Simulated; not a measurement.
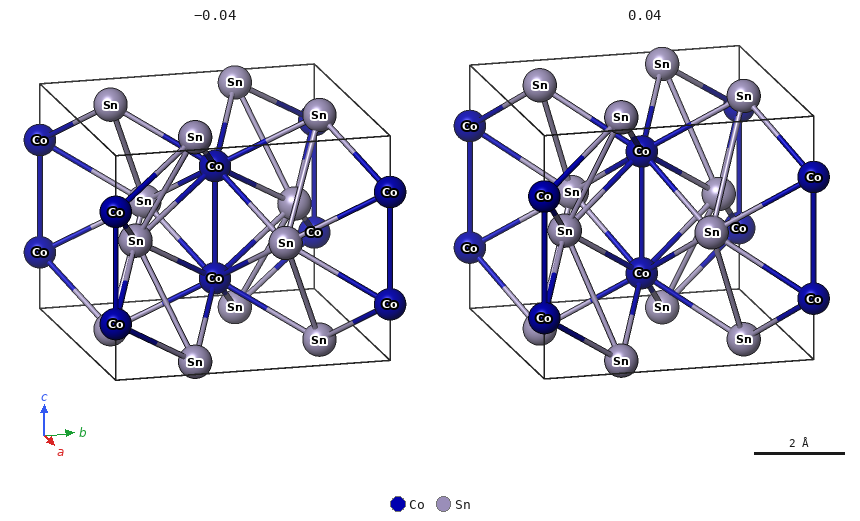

Solid CoSn2 (set up in I4/mcm), under uniaxial strain along c (a, b and atoms relaxed), with energies (extrapolated to zero smearing) counted from the relaxed crystal, which is the row at zero. The picture shows the first and the last member. A ball-and-stick model of the cell of the calculation, seen slightly off an axis.

Computed with an electronic-structure code: DFT PBEsol, scalar-relativistic, plane waves, PAW. (plane-wave cutoff 420 eV; k-point mesh 6 × 6 × 8; occupations gaussian; smearing width 0.1 eV; no spin polarisation; force threshold 0.008 eV/Å)

```tsv
strain	energy (meV/atom)	a (Å)	c (Å)
−0.04	19.03	6.339	5.182
−0.02	4.64	6.307	5.290
0.0	0.00	6.280	5.398
0.02	?	?	?
0.04	13.82	6.222	5.613
```

Question: One row is withheld. What does the calculation give there?

Answer: A parabola through three neighbouring rows (−0.02, 0.0, 0.04) gives, with Lagrange weights, (−0.3333)(4.64) + (1.0000)(0.00) + (0.3333)(13.82) = 3.06 meV/atom. The calculation gives 3.52 meV/atom (a = 6.250 Å, c = 5.505 Å). The estimate is 0.46 meV/atom too low. From the first member to the last: Co–Co 2.591 → 2.807 Å, Sn–Sn 3.006 → 3.158 Å, Co–Sn 2.699 → 2.708 Å.

The whole series:

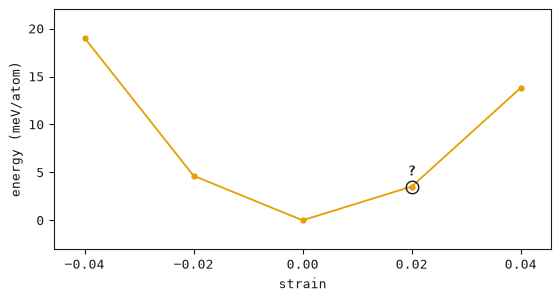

Whether another phase lies lower wasn't checked.

Limits of the set-up: an element that often carries a moment was run without spin polarisation.

Wall times with 12 atoms in the input, where recorded: PBEsol single point, 91 s on one thread of Intel Xeon Platinum 8259CL (Skylake/Cascade Lake); PBEsol cell relaxation (4 runs), 6.4 to 8.8 min each on one thread of Arm Neoverse V1. This isn't a like-for-like benchmark. The hosts were shared with other jobs. The program was a development build.
